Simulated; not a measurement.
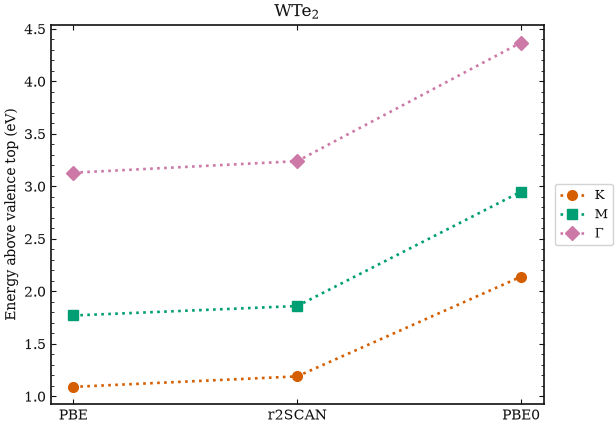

Lowest conduction level at each named k point, counted from the valence-band top at K, by several methods on one cell of WTe2, space group P-6m2 (No. 187), 3 atoms in the cell, relaxed with r2SCAN+rVV10; a = 3.535 Å, c = 17.321 Å (hexagonal axes). All runs are without spin-orbit coupling and carry no moments.

```
method  program  K (eV)  M (eV)  Γ (eV)
   PBE  unnamed    1.09    1.77    3.13
r2SCAN  unnamed    1.19    1.86    3.24
  PBE0  unnamed    2.14    2.95    4.37
```

**What does HSE06 give? It was run as: HSE06, built-in PAW set, 6×6×2 k mesh, 420 eV cutoff, fixed occupations.**

HSE06 screens off the long-range part of PBE0's exact exchange, so it lies between PBE and PBE0, here 0.64 eV under PBE0 at K. HSE06 gives 1.50 eV at K, 2.28 eV at M and 3.69 eV at Γ, which is +0.41 eV from PBE at K.

**Does HSE06 shift these levels rigidly from PBE?**

The shifts are +0.41 eV at K, +0.51 eV at M and +0.56 eV at Γ, and at points that aren't plotted +0.56 eV (A), +0.51 eV (L) and +0.41 eV (H): over the named points that both runs hold, a spread of 0.15 eV on a mean of 0.49 eV, so one shift describes them only roughly.

**How do the methods rank at K?**

From low to high: PBE 1.09, r2SCAN 1.19, HSE06 1.50, PBE0 2.14 eV.

Settings. PBE: built-in PAW set, 12×12×2 k mesh, 420 eV cutoff, Fermi-Dirac smearing of 0.02 eV. r2SCAN: built-in PAW set, 12×12×2 k mesh, 500 eV cutoff, fixed occupations. PBE0: built-in PAW set, 6×6×2 k mesh, 420 eV cutoff, fixed occupations.

These are four of the 5 methods that were run on this cell. Spin-orbit coupling is left out, which matters for W and Te. The cell holds a layer with over 8 Å of vacuum. The usual form of WTe2 is orthorhombic (Td). r2SCAN, HSE06 and PBE0: the PAW data sets were made with another functional. LDA, GGA and most meta-GGA functionals understate gaps. HSE06 and PBE0: the k mesh is thin for exact exchange.

Wall-clock times with 3 atoms in the input: PBE band structure, 15 s; r2SCAN single point, 21 s; PBE0 single point, 5.4 min; HSE06 single point, 5.5 min. They ran on 2 threads of Arm Neoverse V2. Launch command: `dft run input.yaml --threads 2 --pin off --max-ram 2211MiB --backend cpu --events-out ev --progress --plain --runs-dir out`. The times give a sense of scale, and aren't a controlled comparison. The hosts were shared, and the program was a development build.
